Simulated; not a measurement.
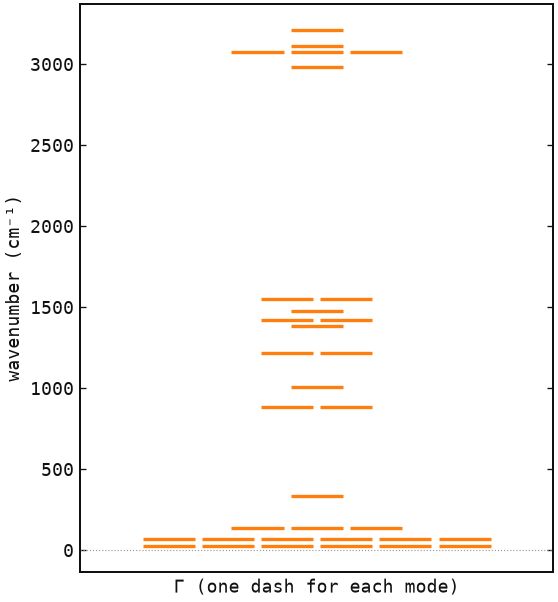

The plot gives the computed zone-centre optical phonon frequencies (the three acoustic modes are left out).

Method: harmonic phonon frequencies at the zone centre with atoms at rest in the given cell, without the long-range term of polar modes, the three translations left out, imaginary frequencies are negative; plane waves with PAW datasets, Γ-centred k mesh. Level: PBEsol, no spin polarisation.

For which of these solids was it computed?
A. SiSnGe₂, P-4m2 (No. 115), 24.7 Å³/atom
B. Ti₂O, P-3m1 (No. 164), 11.9 Å³/atom
C. H₆PbCBr₃N, Pm (No. 6), 17.4 Å³/atom

C, H₆PbCBr₃N: modes from 24.2 to 3209.4 cm⁻¹. The others give: Ti₂O, modes from 159.4 to 503.6 cm⁻¹; SiSnGe₂, modes from 66.8 to 361.0 cm⁻¹.

For H₆PbCBr₃N, limits of the calculation: field response not converged on the k mesh.

For SiSnGe₂, limits of the calculation: metal sensitive to the k mesh.

For Ti₂O, limits of the calculation: metal sensitive to the k mesh; no spin polarisation, a magnetic state may lie lower.

Time and hardware: 3 timed runs behind this (PBEsol phonon) took 4.2 to 21 min of wall time each, on 1 to 4 threads of various AMD EPYC and Intel Xeon processors. The hosts were shared, and the program was a development build.
